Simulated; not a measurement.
Here is a crystal structure:

```cif
data_structure
_symmetry_space_group_name_H-M 'P 4/m m m'
_symmetry_Int_Tables_number 123
_cell_length_a 4.0197
_cell_length_b 4.0197
_cell_length_c 5.7608
_cell_angle_alpha 90.000
_cell_angle_beta 90.000
_cell_angle_gamma 90.000
_cell_volume 93.08
loop_
_atom_site_label
_atom_site_type_symbol
_atom_site_symmetry_multiplicity
_atom_site_Wyckoff_symbol
_atom_site_fract_x
_atom_site_fract_y
_atom_site_fract_z
_atom_site_occupancy
Ag1 Ag 1 a 0.00000 0.00000 0.00000 1
Sb1 Sb 1 d 0.50000 0.50000 0.50000 1
Se1 Se 1 b 0.00000 0.00000 0.50000 1
Se2 Se 1 c 0.50000 0.50000 0.00000 1
```

Q: What does this file describe?

A: This is AgSbSe2. The space group is P4/mmm (No. 123); the lattice is primitive tetragonal. Content of the cell: 1 Ag, 1 Sb, 2 Se (Z = 1). Each Ag has six Se in an octahedral arrangement at 2.84 to 2.88 Å. About every Sb there are six Se in an octahedral arrangement at 2.84 to 2.88 Å. Se takes two kinds of site: 1b with four Sb and two Ag in an octahedral arrangement (2.84 Å to Sb, 2.88 Å to Ag); 1c with four Ag and two Sb in an octahedral arrangement (2.84 Å to Ag, 2.88 Å to Sb). The bonds build a three-dimensional framework.

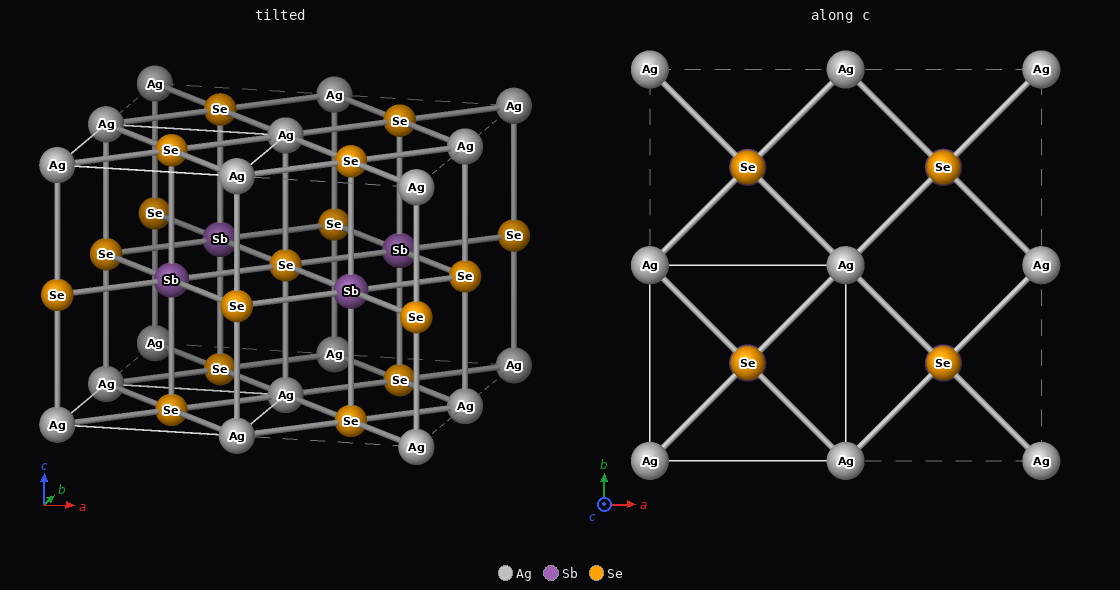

Ball-and-stick representation of a periodic structure, projected slightly off an axis and along the c axis. The drawing covers 2×2×1 cells, and the solid lines enclose one conventional unit cell.

The cell started as a structure listed in the Materials Project. The cell was then strained or its atoms displaced on purpose. It was set up as input for a calculation with the program.

Run time: the PBE single point behind this (4 atoms in its input) was stopped at its time limit after 48 s of wall time on one thread (processor not recorded). The command was `dft run input.yaml --threads 1 --pin off --max-ram 1331MiB --backend cpu --events-out ev --progress --plain --runs-dir out`. The program was a development build.
